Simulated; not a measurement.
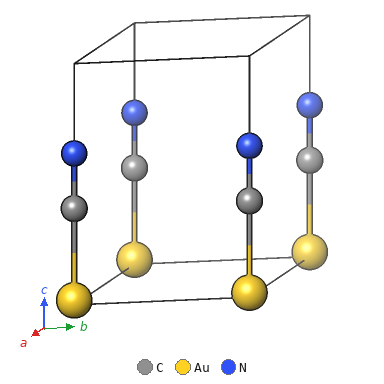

System: AuCN, space group P6mm (No. 183). The picture shows the cell.

Structure:
```yaml
crystal:
  lattice:
    - [3.66158, 0.00000, 0.00000]
    - [-1.83079, 3.17102, 0.00000]
    - [0.00000, 0.00000, 5.11346]
  atoms:
    - { symbol: C, position: [0.00000, 0.00000, 0.39928] }
    - { symbol: Au, position: [0.00000, 0.00000, 0.01914] }
    - { symbol: N, position: [0.00000, 0.00000, 0.62758] }
```

Computed with an electronic-structure code: all atoms of one element of a crystal moved along a line, all else fixed, by plane-wave density functional theory with PAW datasets, free energies less that of the undisturbed cell, pressure positive in compression; scalar-relativistic. Level: LDA, no spin polarisation.

wave cutoff 420 eV; k mesh 9×9×6; occupations Gaussian; smearing width 0.05 eV; k shift (0, 0, 0) (mesh steps); start as given; moved element N; direction (0, 0, −1) (Cartesian unit vector).

Predict the energy change, force along the direction (sum over moved atoms) and pressure against displacement. The displacement takes the values −0.500, −0.250, 0.000, 0.125, 0.375 Å.

The energy rises on both sides of the starting structure, which is therefore the lowest of these points. The energy change is 8.5 eV/cell at displacement −0.500 Å and 18.8 eV/cell at 0.375 Å; the lowest computed point is at displacement 0.000 Å (0.0 eV/cell). The force along the direction (sum over moved atoms) falls from 32 eV/Å at displacement −0.500 Å to −150 eV/Å at 0.375 Å, and changes sign near 0.00 Å. The pressure goes from 14 GPa at displacement −0.500 Å to 97 GPa at 0.375 Å, not monotonically, with a low of −11 GPa at −0.250 Å, and changes sign near −0.36 Å and 0.05 Å.

```csv
displacement (Å),energy change (eV/cell),force along the direction (sum over moved atoms) (eV/Å),pressure (GPa)
-0.500,8.5,32,14
-0.250,2.6,17,-11
0.000,0.0,0,-6
0.125,1.1,-21,10
0.375,18.8,-150,97
```

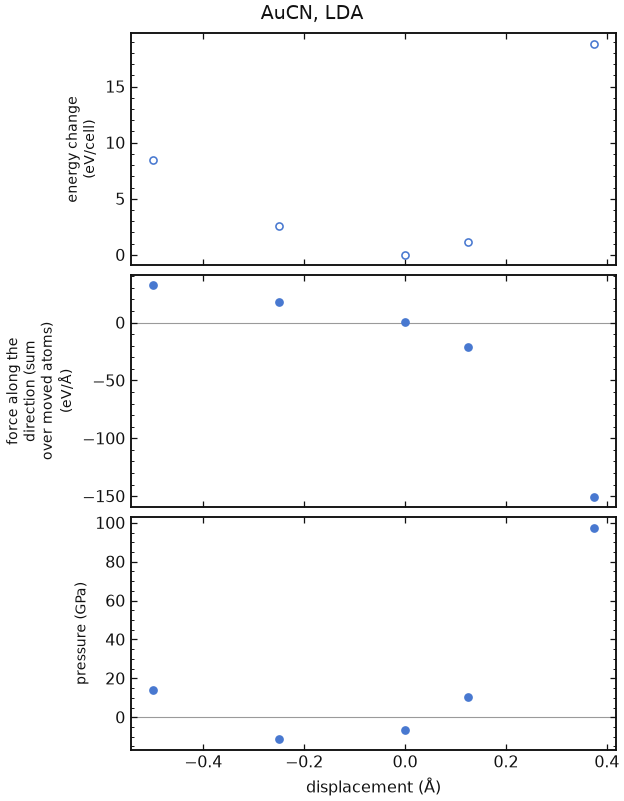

Keep in mind: atoms far too close at some points of the scan; gap closes along the scan on a mesh chosen for the insulator; odd k mesh can miss points on the zone edge; reference crystal is not relaxed.

Cost: 5 of the runs behind this (LDA single point; inputs of 3 atoms) took 4 to 4.7 s of wall time each (median 4.3 s), on one thread (processor not recorded). The program was a development build.
